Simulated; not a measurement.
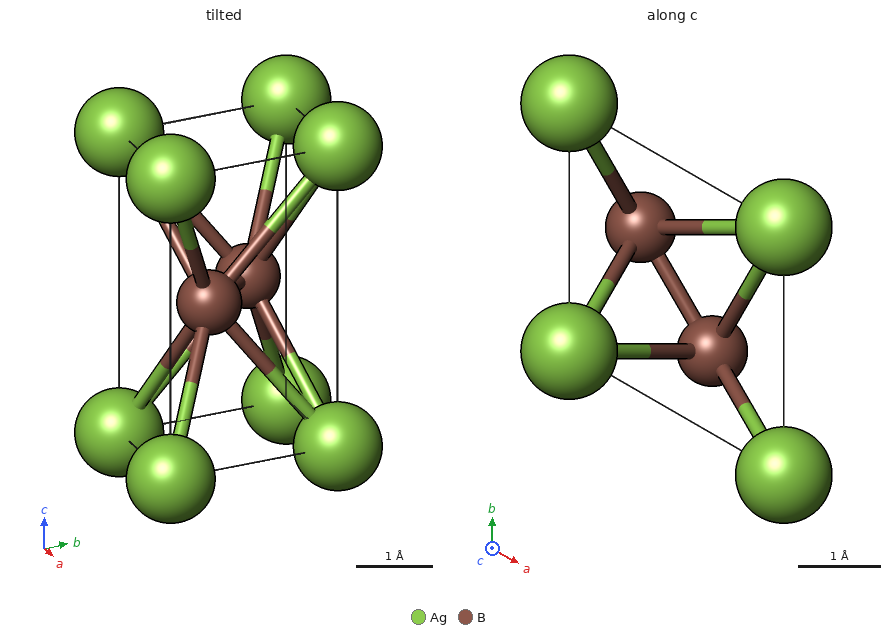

The crystal in a ball-and-stick representation, seen slightly off an axis and along the c axis. Lines trace the edges of the conventional unit cell. Cell: a = 3.02 Å, b = 3.02 Å, c = 4.06 Å, α = 90.00°, β = 90.00°, γ = 120.00°.

Starting structure: a structure as deposited in the Crystallography Open Database. Earlier steps of the study may have refined or changed the cell and positions. A calculation with the program used it as input.

Question: Caption:

Answer: Its composition is AgB$_{2}$. The structure has P6/mmm (No. 191) symmetry and a primitive hexagonal lattice. Among the common structure types it is AlB₂ type. In the cell are 1 Ag, 2 B, which makes 1 formula unit. About every Ag there are twelve B at about 2.7 Å. B is coordinated by six Ag and three B (about 2.7 Å to Ag, 1.7 Å to B). Some metal-metal contacts may not be counted. The bonds build a three-dimensional framework.

All computed values are from the program, DFT PBE, scalar-relativistic, plane waves, PAW. Settings: wavefunction cutoff 420 eV, an 18×18×10 sampling of the Brillouin zone, Gaussian smearing of 0.1 eV, no spin polarisation.

Question: Is the electronic structure metallic or gapped?

Answer: No gap: in this calculation bands cross the Fermi level.

Question: State the Bader charges by element.

Answer: Ag +0.35 e; B -0.17 e.

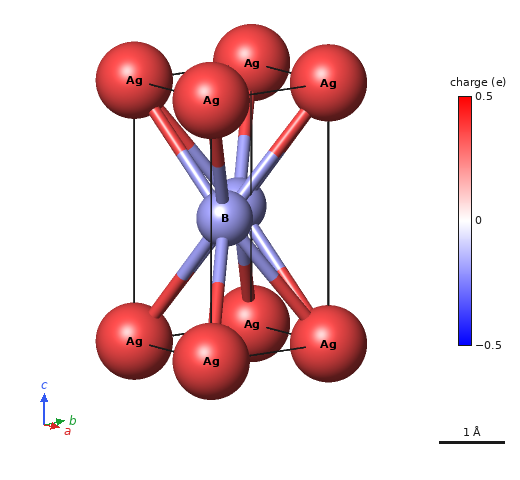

The atoms coloured by those charges. The run's cell of 3 atoms is drawn.

Question: Are forces and stress small enough to call this relaxed?

Answer: Yes. All forces vanish to within 0.01 eV/Å. The pressure is 0.0 GPa, close to zero.

Run time: a run of the PBE single point behind this (3 atoms in its input) needed 84 s (wall time) on one thread of Intel Xeon at 2.5 GHz (Skylake/Cascade Lake), with a peak memory of 0.49 GiB. Launch command: `dft run input.yaml --threads 1 --pin off --max-ram 2560MiB --backend cpu --events-out ev --progress --plain --runs-dir out`. The host was shared, and the program was a development build.
